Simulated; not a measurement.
**Run report: Ta2N, geometry relaxation (part 1 of 2)**

- system: Ta2N (9 atoms in the cell)
- method: DFT PBEsol, scalar-relativistic, plane waves, PAW, no spin polarisation

The structure derives from a Materials Project entry. It belongs to a series of runs on one base structure; here: volume × 0.97, shape and atoms relaxed. Figures and captions count atoms from 1; the log counts them from 0 in places.

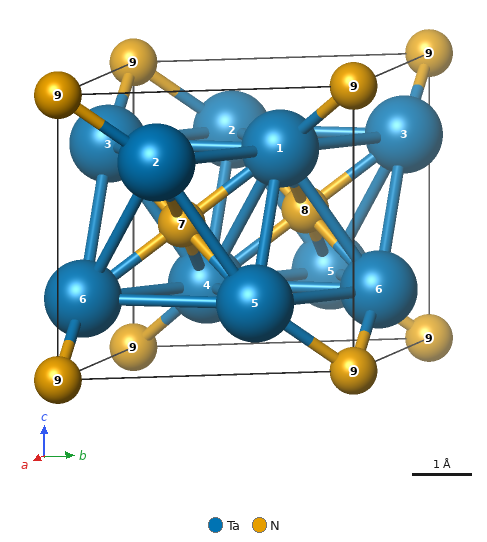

The structure as given in the input (ball-and-stick view of the cell of the calculation, seen slightly off an axis; atoms are numbered from 1 in the order of the input). An atom can appear more than once, as a periodic image. Near neighbours in the periodic cell (some may lie outside the picture): Ta has 3 N at 2.11 to 2.13 Å and 12 Ta at 2.97 to 3.01 Å; N has 6 Ta at 2.11 to 2.13 Å.

Key numbers:

```tsv
quantity	value
outcome	converged
space group (tolerance 0.01 Å)	P-31m (162)
electrons treated	93
free energy	−59983.8341 eV
Fermi energy	20.775 eV
gap on the k-point mesh	none (metallic)
pressure	9.81 GPa
final volume	114.36 Å³
largest force (length of the vector) at the end	0.001 eV/Å
final cell	a = 5.209 Å, b = 5.209 Å, c = 4.867 Å, α = 90.00°, β = 90.00°, γ = 120.00°
hardware	2 threads of Intel Xeon (Granite Rapids), 32 GiB of memory available, shared host
wall time	56 s (CPU time 1.8 min)
peak memory	0.89 GiB
```

Spin–orbit coupling is left out, which matters for Ta. The cell holds an odd number of electrons but the run has no spin polarisation. The cell is under a pressure of 9.8 GPa at this level, so it is not at its volume of zero pressure.

Input:
```yaml
crystal:
  lattice:
    - [5.2109212501, 0.0, 0.0]
    - [-2.605460625, 4.5127901797, 0.0]
    - [0.0, 0.0, 4.8629767662]
  atoms:
    - { symbol: Ta, position: [0.6668041045, 0.6668041045, 0.7527922812] }
    - { symbol: Ta, position: [0.0, 0.3331958955, 0.7527922812] }
    - { symbol: Ta, position: [0.3331958955, 0.0, 0.7527922812] }
    - { symbol: Ta, position: [0.3331958955, 0.3331958955, 0.2472077188] }
    - { symbol: Ta, position: [0.0, 0.6668041045, 0.2472077188] }
    - { symbol: Ta, position: [0.6668041045, 0.0, 0.2472077188] }
    - { symbol: "N", position: [0.6666666667, 0.3333333333, 0.5] }
    - { symbol: "N", position: [0.3333333333, 0.6666666667, 0.5] }
    - { symbol: "N", position: [0.0, 0.0, 0.0] }
basis:
  ecutwfc: 420
kpoints:
  mp_grid: { grid: [12, 12, 8] }
hamiltonian:
  xc: pbesol
scf:
  occupations: { method: gaussian, width: 0.1 }
output:
  forces: true
  stress: true
  eigenvalues: true
  write_density: true
  write_potential: true
  elf: true
  volumetric_format: npy
relax:
  adjacent_minimum: "off"
  f_tol: 0.01
  max_steps: 30
  cell: { stress_tol: 0.1, fix: [volume] }
```

Command:
```bash
dft run input.yaml --threads 2 --pin off --max-ram 5120MiB --backend cpu --events-out ev --progress --plain --runs-dir out
```

The program's output:
```
Engine: dft, x86_64-unknown-linux-gnu
Pseudopotentials: kind: paw
Pseudopotential: Ta, paw, valence charge 13, recommended cutoff 420 eV (normal), Ta.paw
Pseudopotential: N, paw, valence charge 5, recommended cutoff 420 eV (normal), N.paw
Functional definition: PBEsol
  exchange = pbesol_x
  correlation = pbesol_c
Crystal: 9 atoms, lattice volume = 114.357 Å³
Basis set: ecut = 420 eV, 2243 PW (Γ), exchange–correlation on 72×72×72 points (8 copies of the dense FFT grid, shifted against one another)
Bands: 56, of which v1, the nominal top of the filled ones, is band 47 counted from 1 (46 counted from 0)
Symmetry: 12 space group operations
Space group: P-31m (ITA 162), of the structure as read, at distance tolerance 4.9e-5 Å
k-points: 131 of 1152
Non-local potential: Ta, projectors of the file, l = 0: 3, l = 1: 2, l = 2: 2, l = 3: 1
Non-local potential: N, projectors of the file, l = 0: 2, l = 1: 2, l = 2: 1
PAW form: soft (Blöchl's): semilocal exchange-correlation on the pseudo side does not see the compensation charge
PAW frozen core: Ta, regenerated for the run's functional, and the local potential with it (the file was generated under x = pbe(κ = 0.804, μ = 0.2195149727645171), c = pbe(β = 0.06672455060314922))
PAW frozen core: N, regenerated for the run's functional, and the local potential with it (the file was generated under x = pbe(κ = 0.804, μ = 0.2195149727645171), c = pbe(β = 0.06672455060314922))
PAW one-centre angular grid: Ta, 590 points (default); XC on 64 Gauss nodes
PAW one-centre angular grid: N, 110 points (default); XC on 64 Gauss nodes
Initial density: superposition of atomic densities (neutral atoms: chi_scale 0, normalization atom), corrected by the library's trained network
Initial wavefunctions: pseudopotential atomic-orbital guess
Functional: x = pbesol(κ = 0.804, μ = 0.12345679012345678), c = pbesol(β = 0.046)
SCF iter   1: F=—  HF=-59983.858036 eV  |F-HF|=—  |Δ(HF+E_count)|=         —  Δρ=1.02e-2  dr2=1.04e-1  ethr=1.77e-3  ⟨swp⟩=6.4  Hψ=29176  notcnv=0
preconditioner: auto → Kerker (q_TF=auto, 2.636 Å⁻¹)  [metal: Δε(μ)=0.012 eV  Ē_g=8.159 eV  σ=0.100 eV  W_gap=0.07  n_scr=28 (ndim 8)  ℏωp=23.3 eV  f_vac=0.000  D(μ)=2.54/eV (n_scr^D=20)]
SCF iter   2: F=—  HF=-59983.837494 eV  |F-HF|=—  |Δ(HF+E_count)|=   2.05e-2  Δρ=4.14e-3  dr2=1.90e-2  ethr=1.12e-4  ⟨swp⟩=2.0  Hψ=10593  notcnv=0  defer=3
SCF iter   3: F=—  HF=-59983.834919 eV  |F-HF|=—  |Δ(HF+E_count)|=   2.58e-3  Δρ=1.95e-3  dr2=5.32e-3  ethr=2.04e-5  ⟨swp⟩=1.1  Hψ=6987  notcnv=0  defer=3
SCF iter   4: F=—  HF=-59983.833638 eV  |F-HF|=—  |Δ(HF+E_count)|=   1.28e-3  Δρ=2.75e-4  dr2=1.08e-4  ethr=5.73e-6  ⟨swp⟩=2.0  Hψ=8379  notcnv=0  defer=3
SCF iter   5: F=—  HF=-59983.833620 eV  |F-HF|=—  |Δ(HF+E_count)|=   1.80e-5  Δρ=1.40e-4  dr2=1.96e-5  ethr=1.16e-7  ⟨swp⟩=2.0  Hψ=9944  notcnv=0  defer=3
SCF iter   6: F=—  HF=-59983.833623 eV  |F-HF|=—  |Δ(HF+E_count)|=   2.90e-6  Δρ=2.66e-5  dr2=6.89e-7  ethr=2.11e-8  ⟨swp⟩=2.0  Hψ=9806  notcnv=0  defer=3
SCF iter   7: F=-59983.833623 eV  HF=-59983.833623 eV  |F-HF|=2.54e-8  |Δ(HF+E_count)|=   9.49e-8  Δρ=5.82e-6  dr2=4.48e-8  ethr=1.08e-10  ⟨swp⟩=15.6  Hψ=51843  notcnv=0
SCF 1 converged in 7 iterations: F = -59983.833623 eV  dr2 = 4.48e-8
  greatest PAW one-centre occupation: 1.000 electrons in one spin orbital (limit 2), on the Ta atom at site 5 (counted from 0), in its partial waves of l = 0
relax step   1: F+E_penalty+E_count = -59983.83362278 eV  Δ(F+E_penalty+E_count) = +0.000e0 eV  max|allowed force component| = 5.593e-2 eV/Å  Δτ_max = 0.0000 Å  P = +9.852 GPa  Ω = 114.357 Å³  fix = [volume]  reactions: volume +9.852 GPa  (7 SCF iters, dr2 threshold 1.00e-7 eV, accepted)
Initial density: handed on by an earlier stage of this run
Initial wavefunctions: those handed on with the density
iter 1 solved again at ethr=6.80e-6 eV; its pass at ethr=3.10e-3 eV (dr2=6.32e-3 eV) is discarded
SCF iter   1: F=—  HF=-59983.834326 eV  |F-HF|=—  |Δ(HF+E_count)|=         —  Δρ=1.22e-3  dr2=6.02e-3  ethr=6.80e-6  ⟨swp⟩=2.2  Hψ=28656  notcnv=0
preconditioner: auto → Kerker (q_TF=auto, 2.636 Å⁻¹)  [metal: Δε(μ)=0.017 eV  Ē_g=8.189 eV  σ=0.100 eV  W_gap=0.10  n_scr=28 (ndim 8)  ℏωp=23.3 eV  f_vac=0.000  D(μ)=2.57/eV (n_scr^D=20)]
SCF iter   2: F=—  HF=-59983.833484 eV  |F-HF|=—  |Δ(HF+E_count)|=   8.42e-4  Δρ=7.47e-4  dr2=2.48e-3  ethr=6.47e-6  ⟨swp⟩=1.0  Hψ=7338  notcnv=0
SCF iter   3: F=—  HF=-59983.832827 eV  |F-HF|=—  |Δ(HF+E_count)|=   6.57e-4  Δρ=2.88e-4  dr2=1.71e-4  ethr=2.67e-6  ⟨swp⟩=2.0  Hψ=9297  notcnv=0
SCF iter   4: F=—  HF=-59983.832800 eV  |F-HF|=—  |Δ(HF+E_count)|=   2.75e-5  Δρ=6.88e-5  dr2=4.93e-6  ethr=1.84e-7  ⟨swp⟩=2.0  Hψ=10278  notcnv=0
SCF iter   5: F=—  HF=-59983.832799 eV  |F-HF|=—  |Δ(HF+E_count)|=   1.02e-6  Δρ=1.48e-5  dr2=3.38e-7  ethr=5.30e-9  ⟨swp⟩=2.0  Hψ=9744  notcnv=0
SCF iter   6: F=-59983.832799 eV  HF=-59983.832799 eV  |F-HF|=1.30e-8  |Δ(HF+E_count)|=   7.14e-8  Δρ=4.62e-6  dr2=2.12e-8  ethr=2.10e-10  ⟨swp⟩=11.7  Hψ=51061  notcnv=0
SCF 2 converged in 6 iterations: F = -59983.832799 eV  dr2 = 2.12e-8
relax step   2: F+E_penalty+E_count = -59983.83279857 eV  Δ(F+E_penalty+E_count) = +8.242e-4 eV  max|allowed force component| = 9.413e-2 eV/Å  Δτ_max = 0.0069 Å  P = +9.743 GPa  Ω = 114.357 Å³  energy of the carried Pulay correction = -1.092e-16 eV  fix = [volume]  (6 SCF iters, dr2 threshold 1.95e-7 eV, rejected (line search))
iter 1 solved again at ethr=2.73e-6 eV; its pass at ethr=3.10e-3 eV (dr2=2.54e-3 eV) is discarded
SCF iter   1: F=—  HF=-59983.834716 eV  |F-HF|=—  |Δ(HF+E_count)|=         —  Δρ=7.67e-4  dr2=2.40e-3  ethr=2.73e-6  ⟨swp⟩=1.9  Hψ=27774  notcnv=0
preconditioner: auto → Kerker (q_TF=auto, 2.636 Å⁻¹)  [metal: Δε(μ)=0.015 eV  Ē_g=8.198 eV  σ=0.100 eV  W_gap=0.08  n_scr=28 (ndim 8)  ℏωp=23.3 eV  f_vac=0.000  D(μ)=2.58/eV (n_scr^D=20)]
SCF iter   2: F=—  HF=-59983.834380 eV  |F-HF|=—  |Δ(HF+E_count)|=   3.36e-4  Δρ=4.72e-4  dr2=1.01e-3  ethr=2.58e-6  ⟨swp⟩=1.0  Hψ=7336  notcnv=0
SCF iter   3: F=—  HF=-59983.834115 eV  |F-HF|=—  |Δ(HF+E_count)|=   2.66e-4  Δρ=1.74e-4  dr2=5.95e-5  ethr=1.08e-6  ⟨swp⟩=2.0  Hψ=9273  notcnv=0
SCF iter   4: F=—  HF=-59983.834108 eV  |F-HF|=—  |Δ(HF+E_count)|=   6.43e-6  Δρ=4.26e-5  dr2=1.73e-6  ethr=6.40e-8  ⟨swp⟩=2.0  Hψ=10275  notcnv=0
SCF iter   5: F=—  HF=-59983.834108 eV  |F-HF|=—  |Δ(HF+E_count)|=   7.35e-7  Δρ=8.10e-6  dr2=5.32e-8  ethr=1.86e-9  ⟨swp⟩=2.7  Hψ=11717  notcnv=0
SCF iter   6: F=—  HF=-59983.834108 eV  |F-HF|=—  |Δ(HF+E_count)|=   8.66e-9  Δρ=2.35e-6  dr2=5.40e-9  ethr=5.72e-11  ⟨swp⟩=2.0  Hψ=10281  notcnv=0
SCF iter   7: F=—  HF=-59983.834108 eV  |F-HF|=—  |Δ(HF+E_count)|=  9.09e-10  Δρ=1.19e-6  dr2=1.74e-9  ethr=5.81e-12  ⟨swp⟩=2.0  Hψ=10256  notcnv=0
SCF iter   8: F=-59983.834108 eV  HF=-59983.834108 eV  |F-HF|=2.91e-11  |Δ(HF+E_count)|=  3.64e-10  Δρ=1.81e-7  dr2=4.18e-11  ethr=1.00e-12  ⟨swp⟩=5.9  Hψ=39152  notcnv=0
SCF 3 converged in 8 iterations: F = -59983.834108 eV  dr2 = 4.18e-11
relax step   3: F+E_penalty+E_count = -59983.83410752 eV  Δ(F+E_penalty+E_count) = -4.847e-4 eV  max|allowed force component| = 1.266e-3 eV/Å  Δτ_max = 0.0025 Å  P = +9.806 GPa  Ω = 114.357 Å³  energy of the carried Pulay correction = +7.572e-15 eV  fix = [volume]  reactions: volume +9.806 GPa  (8 SCF iters, accepted)
Initial wavefunctions: pseudopotential atomic-orbital guess (no wavefunctions were taken with the density)
iter 1 solved again at ethr=4.41e-8 eV; its pass at ethr=3.10e-3 eV (dr2=4.10e-5 eV) is discarded
SCF iter   1: F=—  HF=-59983.834115 eV  |F-HF|=—  |Δ(HF+E_count)|=         —  Δρ=4.11e-6  dr2=2.04e-9  ethr=4.41e-8  ⟨swp⟩=4.1  Hψ=50640  notcnv=0
eigensolver tolerance schedule: the retry pair's looser diagonalisation over-reported the residual by 20159.09 of it (diagonalisation noise at 0.40 of the residual, at the tolerance the schedule requests for it); recorded, not acted on — ethr = c·dr2/N_el stays at c = 1.0e-1
preconditioner: auto → Kerker (q_TF=auto, 2.636 Å⁻¹)  [metal: Δε(μ)=0.017 eV  Ē_g=8.196 eV  σ=0.100 eV  W_gap=0.09  n_scr=28 (ndim 8)  ℏωp=23.3 eV  f_vac=0.000  D(μ)=2.57/eV (n_scr^D=20)]
SCF iter   2: F=—  HF=-59983.834122 eV  |F-HF|=—  |Δ(HF+E_count)|=   7.06e-6  Δρ=2.09e-6  dr2=5.19e-10  ethr=2.19e-12  ⟨swp⟩=3.7  Hψ=19698  notcnv=0
SCF iter   3: F=-59983.834122 eV  HF=-59983.834122 eV  |F-HF|=4.37e-11  |Δ(HF+E_count)|=   1.14e-9  Δρ=4.92e-7  dr2=8.13e-11  ethr=1.00e-12  ⟨swp⟩=10.5  Hψ=36231  notcnv=0
SCF 4 converged in 3 iterations: F = -59983.834122 eV  dr2 = 8.13e-11
relax step   4: F+E_penalty+E_count = -59983.83412237 eV  Δ(F+E_penalty+E_count) = -1.485e-5 eV  max|allowed force component| = 1.260e-3 eV/Å  Δτ_max = 0.0000 Å  P = +9.806 GPa  Ω = 114.357 Å³  fix = [volume]  reactions: volume +9.806 GPa  stress off target by 1.74e-2 GPa on what of the cell is left free  SCF on the basis re-selected at this cell (its energy is not comparable with the rows above)  (3 SCF iters)
```

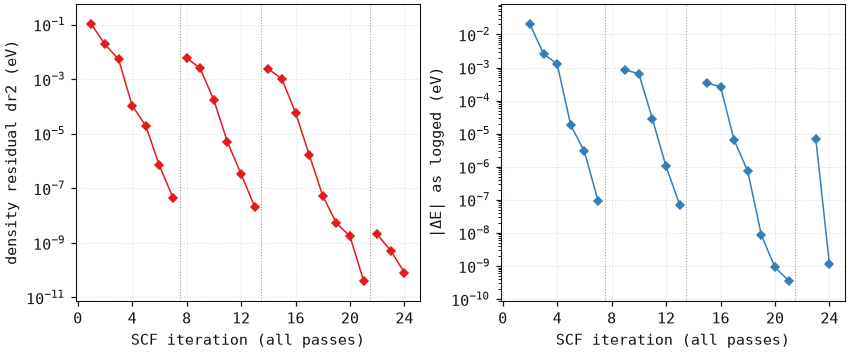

Convergence of the self-consistent field: density residual dr2 and size of the energy change against the SCF iteration. The dotted lines part the SCF passes of the relaxation: geometry steps, rejected trials and re-solves on a re-selected basis. The passes take 7, 6, 8 and 3 iterations.

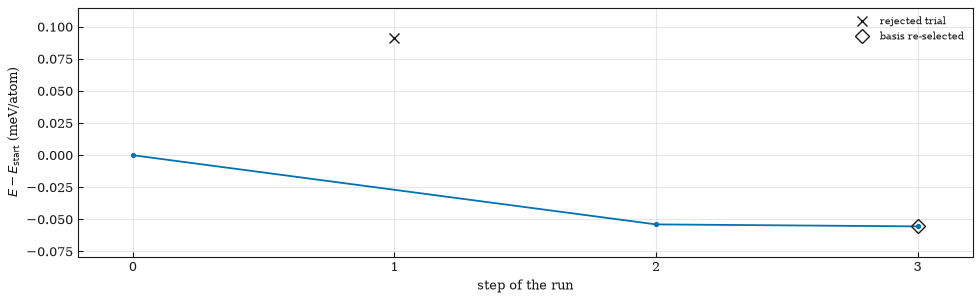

Progress of the relaxation, step by step (the first geometry is step 0 here and step 1 in the log). The energy falls by 0.1 meV per atom in 2 geometry steps. Largest force component: 0.056 eV/Å at the start, 0.0013 eV/Å at the end. The pressure goes from 9.85 to 9.81 GPa. The line search rejected the trial step at point 1 (counted from 0) and went back. No atom moves by more than 0.005 Å relative to the cell. Among the contacts that change: Ta1–Ta5 3.010 → 3.015 Å. The space group stays P-31m (No. 162). A last SCF at the same geometry on a re-selected plane-wave basis shifts the energy by next to nothing (0.0 meV per atom). (Atoms are counted from 1 in the order of the input.)

```
basis re-selected at this cell: Δ(F+E_penalty+E_count) = -1.485e-5 eV, ΔP = +0.000 GPa vs the last step (what re-selecting the basis moved, of the pressure what is left beyond the Pulay correction that the steps carried, after the strain that the cell walked since its last selection, with what the two solves' SCF thresholds leave and, on support functions, any second-order correction that the steps lacked; it is no measure of the basis error at this ecutwfc). This SCF's stress stands 1.74e-2 GPa from its target on what of the cell is left free (relax.cell.stress_tol is 1.00e-1 GPa) and its largest allowed force component is 1.26e-3 eV/Å (relax.f_tol is 1.00e-2 eV/Å): within both
SCF converged after 3 iterations
Free energy (F): -59983.834122 eV
Harris-Foulkes:  -59983.834122 eV  (|F-HF|=4.37e-11)
Internal energy: -59983.821254 eV  (E = F + TS)
E sigma→0 (E₀):  -59983.827688 eV
Entropy (-TS):   -0.012868 eV (-1.430 meV/atom)
Fermi energy:    20.774716 eV
```
